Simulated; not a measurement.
**Geometry relaxation, with input and output: Si₁₂HO₂₄ (charge +1) (part 1 of 3)**

System: Si₁₂HO₂₄ (defect cell, 37 atoms in the cell, total charge +1).
Method: DFT PBEsol, scalar-relativistic, plane waves, PAW, PAW set soft_1, no spin polarisation.

The structure derives from an entry of the Crystallography Open Database. It belongs to a series of runs on one base structure; here: end point B relaxed.

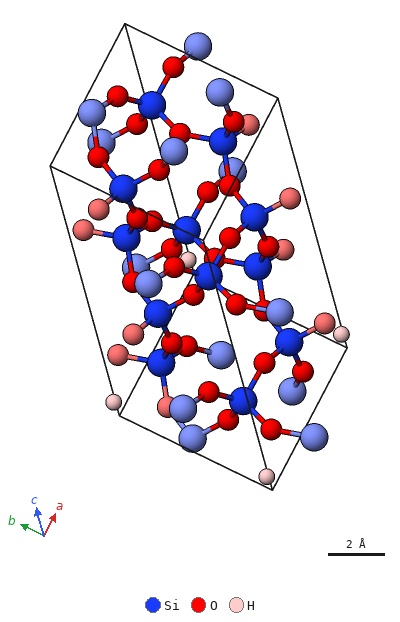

The structure as given in the input (ball-and-stick view of the cell of the calculation, seen at an oblique angle; neighbours outside the cell are drawn fainter). An atom can appear more than once, as a periodic image.

Results in brief:

```tsv
quantity	value
outcome	converged
electrons treated	192
free energy	−20979.9948 eV
Fermi energy	5.325 eV
final volume	454.36 Å³
largest force (length of the vector) at the end	0.034 eV/Å
hardware	2 threads of Arm Neoverse V1, 24 GiB of memory available, shared host
wall time	77 s (CPU time 2.5 min)
peak memory	0.96 GiB
```

Notes:

Warnings of the run: the PAW datasets were made with another functional. The cell is charged and computed with a neutralising background, so its energy and pressure depend on the cell and aren't those of a real crystal. The k-point mesh may be coarse for a cell of this size, so the results may not be converged.

The input:
```yaml
crystal:
  lattice:
    - [-2.4605, 4.261711, 5.4163]
    - [4.921, 0.0, 5.4163]
    - [4.921, 8.523422, 0.0]
  atoms:
    - { symbol: Si, position: [0.18176667, 0.65156667, 0.90911667] }
    - { symbol: Si, position: [0.31823333, 0.84843333, 0.07578333] }
    - { symbol: Si, position: [0.25, 0.25, 0.1401] }
    - { symbol: O, position: [0.28316675, 0.43076675, 0.99216663] }
    - { symbol: O, position: [0.21683325, 0.06923325, 0.09913338] }
    - { symbol: O, position: [0.73118342, 0.31608342, 0.20820829] }
    - { symbol: O, position: [0.44344992, 0.17594992, 0.20447504] }
    - { symbol: O, position: [0.05655008, 0.32405008, 0.26417496] }
    - { symbol: O, position: [0.76881659, 0.18391658, 0.98184171] }
    - { symbol: Si, position: [0.18176667, 0.65156667, 0.40911667] }
    - { symbol: Si, position: [0.31823333, 0.84843333, 0.57578333] }
    - { symbol: Si, position: [0.25, 0.25, 0.6401] }
    - { symbol: O, position: [0.28316675, 0.43076675, 0.49216663] }
    - { symbol: O, position: [0.21683325, 0.06923325, 0.59913338] }
    - { symbol: O, position: [0.73118342, 0.31608342, 0.70820829] }
    - { symbol: O, position: [0.44344992, 0.17594992, 0.70447504] }
    - { symbol: O, position: [0.05655008, 0.32405008, 0.76417496] }
    - { symbol: O, position: [0.76881658, 0.18391658, 0.48184171] }
    - { symbol: Si, position: [0.68176667, 0.15156667, 0.15911667] }
    - { symbol: Si, position: [0.81823333, 0.34843333, 0.32578333] }
    - { symbol: Si, position: [0.75, 0.75, 0.3901] }
    - { symbol: O, position: [0.78316675, 0.93076675, 0.24216663] }
    - { symbol: O, position: [0.71683325, 0.56923325, 0.34913338] }
    - { symbol: O, position: [0.23118342, 0.81608342, 0.45820829] }
    - { symbol: O, position: [0.94344992, 0.67594992, 0.45447504] }
    - { symbol: O, position: [0.55655008, 0.82405008, 0.51417496] }
    - { symbol: O, position: [0.26881658, 0.68391658, 0.23184171] }
    - { symbol: Si, position: [0.68176667, 0.15156667, 0.65911667] }
    - { symbol: Si, position: [0.81823334, 0.34843333, 0.82578334] }
    - { symbol: Si, position: [0.75, 0.75, 0.8901] }
    - { symbol: O, position: [0.78316675, 0.93076675, 0.74216663] }
    - { symbol: O, position: [0.71683325, 0.56923325, 0.84913338] }
    - { symbol: O, position: [0.23118342, 0.81608342, 0.95820829] }
    - { symbol: O, position: [0.94344992, 0.67594991, 0.95447504] }
    - { symbol: O, position: [0.55655008, 0.82405008, 0.01417496] }
    - { symbol: O, position: [0.26881658, 0.68391658, 0.73184171] }
    - { symbol: H, position: [-0.00851715, 0.00733747, 1.05695633] }
total_charge: 1
basis:
  ecutwfc: 420.0
kpoints:
  mp_grid: { grid: [2, 2, 1] }
hamiltonian:
  xc: pbesol
  pseudopotentials: { kind: paw, paw: { folder: soft_1 } }
scf:
  occupations: { method: gaussian, width: 0.05 }
  lower_state_search: "off"
relax:
  f_tol: 0.03
  max_steps: 60
  adjacent_minimum: "off"
```

Launch command:
```bash
dft run input.yaml --threads 2 --pin off --max-ram 5120MiB --backend cpu --events-out ev --progress --plain --runs-dir out
```

Log:
```
Warning: [file] the record states the generating functional pbe (its physics header spells it `PBE`), which answers neither for hamiltonian.xc's functional nor for the pbesol family's — results may be inconsistent (PPs are generated against a specific XC)
Warning: [file] the record states the generating functional pbe (its physics header spells it `PBE`), which answers neither for hamiltonian.xc's functional nor for the pbesol family's — results may be inconsistent (PPs are generated against a specific XC)
Warning: [file] the record states the generating functional pbe (its physics header spells it `PBE`), which answers neither for hamiltonian.xc's functional nor for the pbesol family's — results may be inconsistent (PPs are generated against a specific XC)
Engine: dft, aarch64-unknown-linux-gnu
Pseudopotentials: kind: paw
Pseudopotential: Si, paw, valence charge 4, recommended cutoff 420 eV (normal), [file]
Pseudopotential: O, paw, valence charge 6, recommended cutoff 420 eV (normal), [file]
Pseudopotential: H, paw, valence charge 1, recommended cutoff 420 eV (normal), [file]
Functional definition: PBEsol
  exchange = pbesol_x
  correlation = pbesol_c
Crystal: 37 atoms, lattice volume = 454.360 Å³
Basis set: ecut = 420 eV, 8867 PW (Γ), exchange–correlation on 100×100×144 points (8 copies of the dense FFT grid, shifted against one another)
Bands: 133, of which v1, the nominal top of the filled ones, is band 96 counted from 1 (95 counted from 0)
Symmetry: 1 space group operations
Space group: P1 (ITA 1), of the structure as read, at distance tolerance 7.7e-5 Å
k-points: 4
Non-local potential: Si, projectors of the file, l = 0: 2, l = 1: 2, l = 2: 1
Non-local potential: O, projectors of the file, l = 0: 2, l = 1: 2, l = 2: 1
Non-local potential: H, projectors of the file, l = 0: 2, l = 1: 1
PAW form: soft (Blöchl's): semilocal exchange-correlation on the pseudo side does not see the compensation charge
PAW frozen core: Si, regenerated for the run's functional, and the local potential with it (the file was generated under x = pbe(κ = 0.804, μ = 0.2195149727645171), c = pbe(β = 0.06672455060314922))
PAW frozen core: O, regenerated for the run's functional, and the local potential with it (the file was generated under x = pbe(κ = 0.804, μ = 0.2195149727645171), c = pbe(β = 0.06672455060314922))
PAW one-centre angular grid: Si, 110 points (default); XC on 64 Gauss nodes
PAW one-centre angular grid: O, 110 points (default); XC on 64 Gauss nodes
PAW one-centre angular grid: H, 110 points (default); XC on 64 Gauss nodes
Initial density: superposition of atomic densities (chi_scale 0.1, normalization cell), built separately for each of the 2 bonded fragments (scf.initial_density.interfragment_charge_transfer: auto; true builds it for the cell as a whole; a typed value also counts as a typed key of the start: scf.initial_density.chi_scale says what that changes, if anything)
Initial wavefunctions: pseudopotential atomic-orbital guess
Functional: x = pbesol(κ = 0.804, μ = 0.12345679012345678), c = pbesol(β = 0.046)
SCF iter   1: F=—  HF=-20999.713898 eV  |F-HF|=—  |Δ(HF+E_count)|=         —  Δρ=1.37e-1  dr2=7.84e1  ethr=3.10e-3  ⟨swp⟩=6.0  Hψ=2521  notcnv=0  defer=47
preconditioner: auto → Resta (q_TF=auto, 2.363 Å⁻¹)  ε∞=2.8  [insulator: Δε(μ)=5.702 eV  Ē_g=18.088 eV  σ=0.050 eV  W_gap=1.00  n_scr=102 (ndim 8)  ℏωp=24.1 eV  f_vac=0.004  D(μ)=0.00/eV (n_scr^D=0)  ε∞_Penn≈2.8]
SCF iter   2: F=—  HF=-20977.418892 eV  |F-HF|=—  |Δ(HF+E_count)|=    2.23e1  Δρ=4.50e-2  dr2=4.19e0  ethr=3.10e-3  ⟨swp⟩=3.8  Hψ=1371  notcnv=0  defer=129
SCF iter   3: F=—  HF=-20976.797159 eV  |F-HF|=—  |Δ(HF+E_count)|=   6.22e-1  Δρ=2.20e-2  dr2=1.29e0  ethr=2.18e-3  ⟨swp⟩=2.0  Hψ=631  notcnv=0  defer=129
SCF iter   4: F=—  HF=-20976.703793 eV  |F-HF|=—  |Δ(HF+E_count)|=   9.34e-2  Δρ=2.07e-3  dr2=2.26e-2  ethr=6.70e-4  ⟨swp⟩=4.0  Hψ=816  notcnv=0  defer=129
SCF iter   5: F=—  HF=-20976.723145 eV  |F-HF|=—  |Δ(HF+E_count)|=   1.94e-2  Δρ=7.61e-4  dr2=2.11e-3  ethr=1.18e-5  ⟨swp⟩=2.0  Hψ=898  notcnv=0  defer=129
SCF iter   6: F=—  HF=-20976.723783 eV  |F-HF|=—  |Δ(HF+E_count)|=   6.37e-4  Δρ=1.67e-4  dr2=1.53e-4  ethr=1.10e-6  ⟨swp⟩=2.0  Hψ=695  notcnv=0  defer=129
SCF iter   7: F=—  HF=-20976.723896 eV  |F-HF|=—  |Δ(HF+E_count)|=   1.14e-4  Δρ=6.49e-5  dr2=1.51e-5  ethr=7.96e-8  ⟨swp⟩=2.0  Hψ=787  notcnv=0  defer=129
SCF iter   8: F=-20976.723907 eV  HF=-20976.723907 eV  |F-HF|=4.01e-7  |Δ(HF+E_count)|=   1.05e-5  Δρ=1.12e-5  dr2=4.86e-7  ethr=7.88e-9  ⟨swp⟩=4.2  Hψ=1607  notcnv=0
SCF 1 converged in 8 iterations: F = -20976.723907 eV  dr2 = 4.86e-7
  greatest PAW one-centre occupation: 0.863 electrons in one spin orbital (limit 2), on the O atom at site 8 (counted from 0), in its partial waves of l = 0
relax step   1: F+E_penalty+E_count = -20976.72390701 eV  Δ(F+E_penalty+E_count) = +0.000e0 eV  max|allowed force component| = 2.601e0 eV/Å  Δτ_max = 0.0000 Å  (8 SCF iters, dr2 threshold 2.25e-5 eV, accepted)
Initial density: handed on by an earlier stage of this run
Initial wavefunctions: those handed on with the density
iter 1 solved again at ethr=5.49e-5 eV; its pass at ethr=3.10e-3 eV (dr2=1.05e-1 eV) is discarded
SCF iter   1: F=—  HF=-20977.200005 eV  |F-HF|=—  |Δ(HF+E_count)|=         —  Δρ=5.40e-3  dr2=1.08e-1  ethr=5.49e-5  ⟨swp⟩=2.0  Hψ=1846  notcnv=0  defer=129
preconditioner: auto → Resta (q_TF=auto, 2.363 Å⁻¹)  ε∞=3.1  [insulator: Δε(μ)=1.950 eV  Ē_g=16.710 eV  σ=0.050 eV  W_gap=1.00  n_scr=102 (ndim 8)  ℏωp=24.1 eV  f_vac=0.107  D(μ)=0.00/eV (n_scr^D=0)  ε∞_Penn≈3.1]
SCF iter   2: F=—  HF=-20977.177265 eV  |F-HF|=—  |Δ(HF+E_count)|=   2.27e-2  Δρ=2.74e-3  dr2=2.08e-2  ethr=5.49e-5  ⟨swp⟩=2.2  Hψ=807  notcnv=0  defer=129
SCF iter   3: F=—  HF=-20977.173851 eV  |F-HF|=—  |Δ(HF+E_count)|=   3.41e-3  Δρ=1.19e-3  dr2=5.80e-3  ethr=1.08e-5  ⟨swp⟩=2.0  Hψ=823  notcnv=0  defer=129
SCF iter   4: F=—  HF=-20977.172864 eV  |F-HF|=—  |Δ(HF+E_count)|=   9.86e-4  Δρ=2.80e-4  dr2=2.94e-4  ethr=3.02e-6  ⟨swp⟩=2.0  Hψ=778  notcnv=0  defer=129
SCF iter   5: F=—  HF=-20977.172899 eV  |F-HF|=—  |Δ(HF+E_count)|=   3.46e-5  Δρ=1.38e-4  dr2=6.83e-5  ethr=5.21e-8  ⟨swp⟩=3.2  Hψ=2061  notcnv=0
SCF iter   6: F=-20977.172895 eV  HF=-20977.172892 eV  |F-HF|=2.52e-6  |Δ(HF+E_count)|=   6.86e-6  Δρ=3.81e-5  dr2=6.19e-6  ethr=3.56e-8  ⟨swp⟩=4.0  Hψ=1603  notcnv=0
SCF 2 converged in 6 iterations: F = -20977.172895 eV  dr2 = 6.19e-6
  greatest PAW one-centre occupation: 0.862 electrons in one spin orbital (limit 2), on the O atom at site 8 (counted from 0), in its partial waves of l = 0
relax step   2: F+E_penalty+E_count = -20977.17289467 eV  Δ(F+E_penalty+E_count) = -4.490e-1 eV  max|allowed force component| = 2.181e0 eV/Å  Δτ_max = 0.1293 Å  (6 SCF iters, dr2 threshold 1.00e-4 eV, accepted)
SCF iter   1: F=—  HF=-20977.962467 eV  |F-HF|=—  |Δ(HF+E_count)|=         —  Δρ=8.30e-3  dr2=2.65e-1  ethr=1.38e-3  ⟨swp⟩=4.5  Hψ=1277  notcnv=0  defer=129
preconditioner: auto → Resta (q_TF=auto, 2.363 Å⁻¹)  ε∞=3.1  [insulator: Δε(μ)=3.079 eV  Ē_g=16.662 eV  σ=0.050 eV  W_gap=1.00  n_scr=102 (ndim 8)  ℏωp=24.1 eV  f_vac=0.104  D(μ)=0.00/eV (n_scr^D=0)  ε∞_Penn≈3.1]
SCF iter   2: F=—  HF=-20977.905288 eV  |F-HF|=—  |Δ(HF+E_count)|=   5.72e-2  Δρ=4.25e-3  dr2=5.51e-2  ethr=1.38e-4  ⟨swp⟩=2.5  Hψ=861  notcnv=0  defer=129
SCF iter   3: F=—  HF=-20977.896072 eV  |F-HF|=—  |Δ(HF+E_count)|=   9.22e-3  Δρ=1.85e-3  dr2=1.43e-2  ethr=2.87e-5  ⟨swp⟩=2.0  Hψ=805  notcnv=0  defer=129
SCF iter   4: F=—  HF=-20977.893436 eV  |F-HF|=—  |Δ(HF+E_count)|=   2.64e-3  Δρ=4.57e-4  dr2=8.24e-4  ethr=7.43e-6  ⟨swp⟩=2.0  Hψ=822  notcnv=0  defer=129
[...]
  greatest PAW one-centre occupation: 0.860 electrons in one spin orbital (limit 2), on the O atom at site 33 (counted from 0), in its partial waves of l = 0
relax step   3: F+E_penalty+E_count = -20977.89347954 eV  Δ(F+E_penalty+E_count) = -7.206e-1 eV  max|allowed force component| = 2.160e0 eV/Å  Δτ_max = 0.1953 Å  (6 SCF iters, dr2 threshold 1.00e-4 eV, accepted)
preconditioner: auto → Resta (q_TF=auto, 2.363 Å⁻¹)  ε∞=3.1  [insulator: Δε(μ)=4.502 eV  Ē_g=16.636 eV  σ=0.050 eV  W_gap=1.00  n_scr=102 (ndim 8)  ℏωp=24.1 eV  f_vac=0.102  D(μ)=0.00/eV (n_scr^D=0)  ε∞_Penn≈3.1]
  greatest PAW one-centre occupation: 0.861 electrons in one spin orbital (limit 2), on the O atom at site 33 (counted from 0), in its partial waves of l = 0
relax step   4: F+E_penalty+E_count = -20978.60849715 eV  Δ(F+E_penalty+E_count) = -7.150e-1 eV  max|allowed force component| = 2.619e0 eV/Å  Δτ_max = 0.1951 Å  (6 SCF iters, dr2 threshold 1.00e-4 eV, accepted)
preconditioner: auto → Resta (q_TF=auto, 2.363 Å⁻¹)  ε∞=3.1  [insulator: Δε(μ)=5.297 eV  Ē_g=16.660 eV  σ=0.050 eV  W_gap=1.00  n_scr=102 (ndim 8)  ℏωp=24.1 eV  f_vac=0.101  D(μ)=0.00/eV (n_scr^D=0)  ε∞_Penn≈3.1]
  greatest PAW one-centre occupation: 0.861 electrons in one spin orbital (limit 2), on the O atom at site 16 (counted from 0), in its partial waves of l = 0
relax step   5: F+E_penalty+E_count = -20979.36651551 eV  Δ(F+E_penalty+E_count) = -7.580e-1 eV  max|allowed force component| = 1.594e0 eV/Å  Δτ_max = 0.1952 Å  (6 SCF iters, dr2 threshold 1.00e-4 eV, accepted)
preconditioner: auto → Resta (q_TF=auto, 2.363 Å⁻¹)  ε∞=3.1  [insulator: Δε(μ)=5.377 eV  Ē_g=16.725 eV  σ=0.050 eV  W_gap=1.00  n_scr=102 (ndim 8)  ℏωp=24.1 eV  f_vac=0.100  D(μ)=0.00/eV (n_scr^D=0)  ε∞_Penn≈3.1]
relax step   6: F+E_penalty+E_count = -20979.29285510 eV  Δ(F+E_penalty+E_count) = +7.366e-2 eV  max|allowed force component| = 6.471e0 eV/Å  Δτ_max = 0.1936 Å  (6 SCF iters, dr2 threshold 1.00e-4 eV, rejected (line search))
preconditioner: auto → Resta (q_TF=auto, 2.363 Å⁻¹)  ε∞=3.1  [insulator: Δε(μ)=5.364 eV  Ē_g=16.685 eV  σ=0.050 eV  W_gap=1.00  n_scr=102 (ndim 8)  ℏωp=24.1 eV  f_vac=0.101  D(μ)=0.00/eV (n_scr^D=0)  ε∞_Penn≈3.1]
relax step   7: F+E_penalty+E_count = -20979.72541694 eV  Δ(F+E_penalty+E_count) = -3.589e-1 eV  max|allowed force component| = 9.419e-1 eV/Å  Δτ_max = 0.0944 Å  (8 SCF iters, accepted)
preconditioner: auto → Resta (q_TF=auto, 2.363 Å⁻¹)  ε∞=3.1  [insulator: Δε(μ)=5.428 eV  Ē_g=16.729 eV  σ=0.050 eV  W_gap=1.00  n_scr=102 (ndim 8)  ℏωp=24.1 eV  f_vac=0.103  D(μ)=0.00/eV (n_scr^D=0)  ε∞_Penn≈3.1]
  greatest PAW one-centre occupation: 0.860 electrons in one spin orbital (limit 2), on the O atom at site 16 (counted from 0), in its partial waves of l = 0
relax step   8: F+E_penalty+E_count = -20979.90093480 eV  Δ(F+E_penalty+E_count) = -1.755e-1 eV  max|allowed force component| = 2.470e-1 eV/Å  Δτ_max = 0.1000 Å  (6 SCF iters, dr2 threshold 1.00e-4 eV, accepted)
preconditioner: auto → Resta (q_TF=auto, 2.363 Å⁻¹)  ε∞=3.1  [insulator: Δε(μ)=5.496 eV  Ē_g=16.778 eV  σ=0.050 eV  W_gap=1.00  n_scr=102 (ndim 8)  ℏωp=24.1 eV  f_vac=0.107  D(μ)=0.00/eV (n_scr^D=0)  ε∞_Penn≈3.1]
relax step   9: F+E_penalty+E_count = -20979.93682878 eV  Δ(F+E_penalty+E_count) = -3.589e-2 eV  max|allowed force component| = 6.407e-1 eV/Å  Δτ_max = 0.1500 Å  (7 SCF iters, dr2 threshold 4.20e-6 eV, accepted)
preconditioner: auto → Resta (q_TF=auto, 2.363 Å⁻¹)  ε∞=3.1  [insulator: Δε(μ)=5.523 eV  Ē_g=16.782 eV  σ=0.050 eV  W_gap=1.00  n_scr=102 (ndim 8)  ℏωp=24.1 eV  f_vac=0.109  D(μ)=0.00/eV (n_scr^D=0)  ε∞_Penn≈3.1]
relax step  10: F+E_penalty+E_count = -20979.98343658 eV  Δ(F+E_penalty+E_count) = -4.661e-2 eV  max|allowed force component| = 3.826e-1 eV/Å  Δτ_max = 0.1294 Å  (5 SCF iters, dr2 threshold 2.82e-5 eV, accepted)
preconditioner: auto → Resta (q_TF=auto, 2.363 Å⁻¹)  ε∞=3.1  [insulator: Δε(μ)=5.541 eV  Ē_g=16.783 eV  σ=0.050 eV  W_gap=1.00  n_scr=102 (ndim 8)  ℏωp=24.1 eV  f_vac=0.109  D(μ)=0.00/eV (n_scr^D=0)  ε∞_Penn≈3.1]
relax step  11: F+E_penalty+E_count = -20979.99341812 eV  Δ(F+E_penalty+E_count) = -9.982e-3 eV  max|allowed force component| = 6.099e-2 eV/Å  Δτ_max = 0.0428 Å  (4 SCF iters, dr2 threshold 5.22e-5 eV, accepted)
preconditioner: auto → Resta (q_TF=auto, 2.363 Å⁻¹)  ε∞=3.1  [insulator: Δε(μ)=5.534 eV  Ē_g=16.790 eV  σ=0.050 eV  W_gap=1.00  n_scr=102 (ndim 8)  ℏωp=24.1 eV  f_vac=0.108  D(μ)=0.00/eV (n_scr^D=0)  ε∞_Penn≈3.1]
relax step  12: F+E_penalty+E_count = -20979.99483055 eV  Δ(F+E_penalty+E_count) = -1.412e-3 eV  max|allowed force component| = 2.871e-2 eV/Å  Δτ_max = 0.0257 Å  (7 SCF iters, accepted)
```

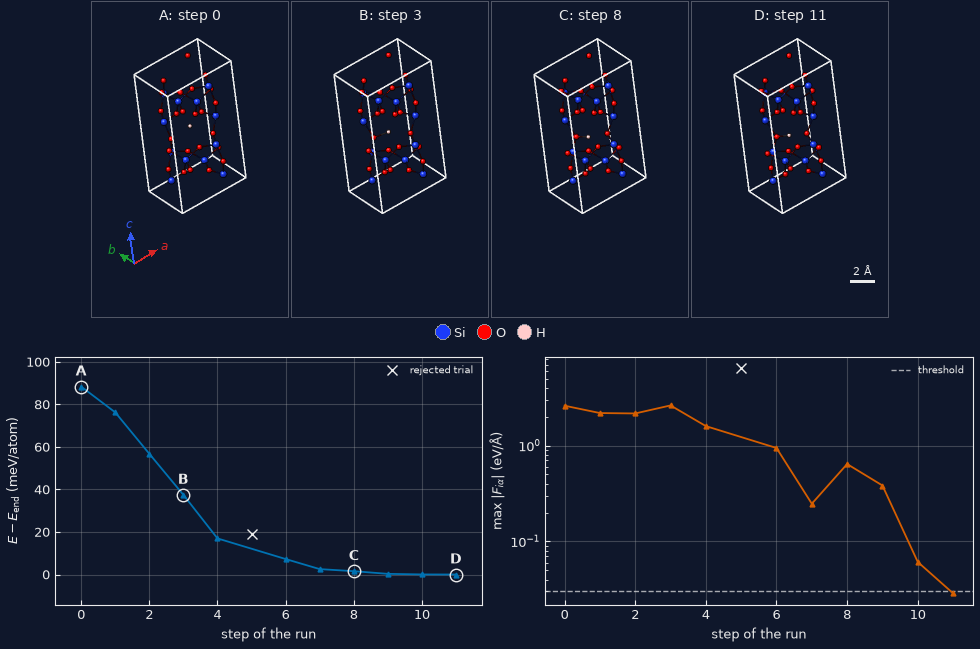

Frames of the relaxation (ball-and-stick view of the cell of the calculation (origin shifted), seen slightly off an axis) above the curves, on which the letters mark them (the first geometry is step 0 here and step 1 in the log).

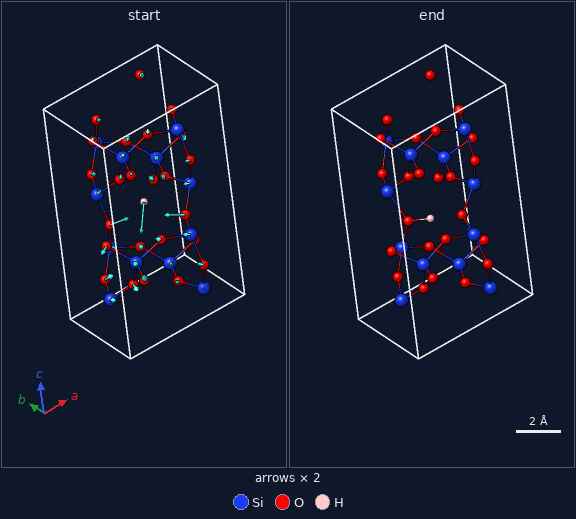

Before (left) and after (right) the relaxation, at one scale (ball-and-stick view of the cell of the calculation (origin shifted), seen slightly off an axis). The teal arrows give the displacements, magnified 2 times. Over 11 geometry steps the energy falls by 88.4 meV per atom. The largest force component goes from 2.6 to 0.029 eV/Å. The line search rejected the trial step at point 5 (counted from 0) and went back. The largest move is that of H37, 0.78 Å. By element the largest moves are H 0.78 Å, O 0.53 Å, Si 0.23 Å. The cell stays as it was. Distances before and after: O9–H37 1.919 → 1.066 Å, O9–Si19 1.606 → 1.732 Å, O9–Si29 1.613 → 1.736 Å, Si2–O33 1.606 → 1.671 Å. New near contacts form: O9–H37 (1.92 → 1.07 Å). Among the angles that change: Si3–O7–Si19 144.2° → 161.8°, Si28–O15–Si29 144.2° → 158.6°, Si19–O9–Si29 144.2° → 130.3°. (Atoms are counted from 1 in the order of the input.)
